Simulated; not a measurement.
```cif
data_structure
_symmetry_space_group_name_H-M 'P 1'
_symmetry_Int_Tables_number 1
_cell_length_a 10.7456
_cell_length_b 10.7456
_cell_length_c 10.7456
_cell_angle_alpha 90.000
_cell_angle_beta 90.000
_cell_angle_gamma 90.000
_cell_volume 1240.77
loop_
_atom_site_label
_atom_site_type_symbol
_atom_site_fract_x
_atom_site_fract_y
_atom_site_fract_z
_atom_site_occupancy
K1 K 0.25000 0.25000 0.25000 1
K2 K 0.75000 0.75000 0.25000 1
K3 K 0.75000 0.25000 0.75000 1
K4 K 0.25000 0.75000 0.75000 1
K5 K 0.75000 0.25000 0.25000 1
K6 K 0.25000 0.75000 0.25000 1
K7 K 0.25000 0.25000 0.75000 1
K8 K 0.75000 0.75000 0.75000 1
Te1 Te 0.00000 0.00000 0.00000 1
Te2 Te 0.50000 0.50000 0.00000 1
Te3 Te 0.50000 0.00000 0.50000 1
Te4 Te 0.00000 0.50000 0.50000 1
Br1 Br 0.24680 0.00000 0.00000 1
Br2 Br 0.74680 0.50000 0.00000 1
Br3 Br 0.74680 0.00000 0.50000 1
Br4 Br 0.24680 0.50000 0.50000 1
Br5 Br 0.00000 0.24680 0.00000 1
Br6 Br 0.50000 0.74680 0.00000 1
Br7 Br 0.50000 0.24680 0.50000 1
Br8 Br 0.00000 0.74680 0.50000 1
Br9 Br 0.75320 0.00000 0.00000 1
Br10 Br 0.25320 0.50000 0.00000 1
Br11 Br 0.25320 0.00000 0.50000 1
Br12 Br 0.75320 0.50000 0.50000 1
Br13 Br 0.50000 0.25320 0.00000 1
Br14 Br 0.00000 0.75320 0.00000 1
Br15 Br 0.00000 0.25320 0.50000 1
Br16 Br 0.50000 0.75320 0.50000 1
Br17 Br 0.00000 0.00000 0.24680 1
Br18 Br 0.50000 0.50000 0.24680 1
Br19 Br 0.50000 0.00000 0.74680 1
Br20 Br 0.00000 0.50000 0.74680 1
Br21 Br 0.50000 0.00000 0.25320 1
Br22 Br 0.00000 0.50000 0.25320 1
Br23 Br 0.00000 0.00000 0.75320 1
Br24 Br 0.50000 0.50000 0.75320 1
```

Space group Fm-3m; not relaxed (largest force 0.7 eV/Å); the calculation finds a residual pressure of about 2 GPa at this fixed cell.

All numbers below come from DFT PBE, scalar-relativistic, plane waves, PAW.

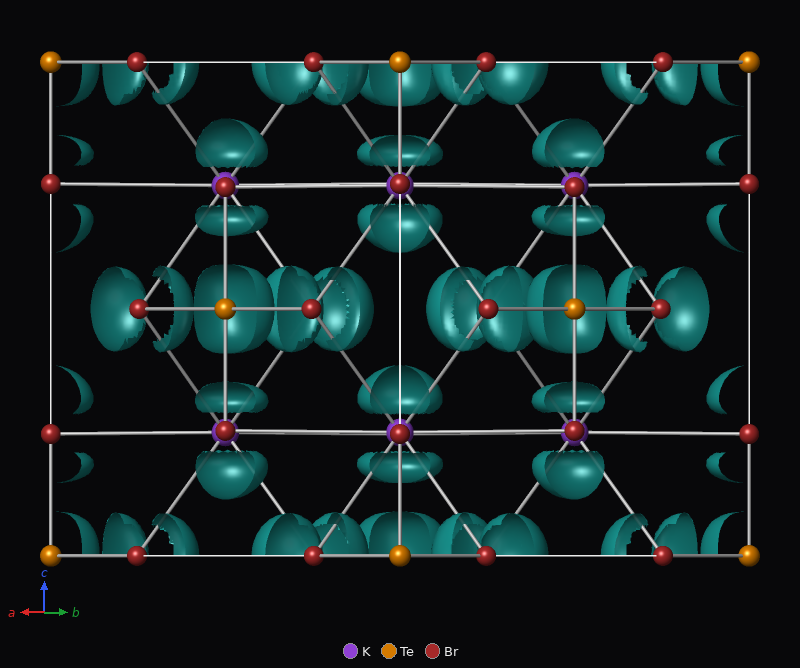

K₂TeBr₆. Where the hole sits when 0.5 electron is taken from the 9-atom cell of the calculation (uniform compensating background, atoms fixed); the change of density for each carrier, counted positive where the carrier is: teal surfaces at +0.008, none at −0.008 1/Å³, in the conventional cell seen along [110] (the regions close to the nuclei are left out). Cores are masked to 1.0 Å (K), 0.9 Å (Te) and 0.8 Å (Br).

Core electrons are frozen (PAW), so the fields are smoothed inside the atomic spheres.

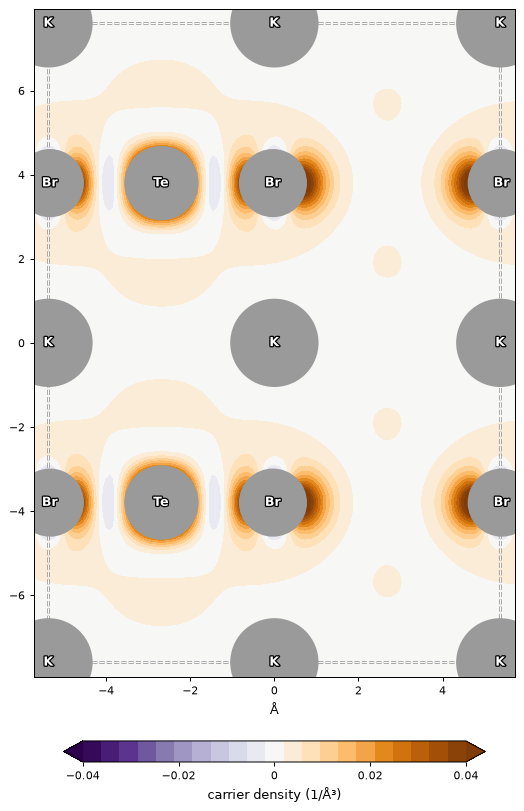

Also shown: a map on the (101) plane of the conventional cell, with grey discs over the atomic cores.

### Where does the doped charge go?

Summed over atomic cells sized by the Bader volumes, the hole divides as Br about 85 %, Te about 10 % and K little; the most favoured element is Br, which fills 80 % of the volume.
- Over the whole cell, outside the cores, it is densest at the edge of the masked core of Br.
- The counter-flow of charge adds up to under 0.1 e for each carrier.
- These are shares of the net change, screening included; the states that take the carrier can be more concentrated.

Of two timed runs behind this (inputs of 9 atoms), the shorter took 77 s of wall time and the longer 78 s, on 2 threads of AMD EPYC (Zen 3). Launch command: `dft run input.yaml --threads 2 --pin off --max-ram 4096MiB --backend cpu --events-out ev --progress --plain --runs-dir out`. The hosts were shared, so the times are rough. The program was a development build.
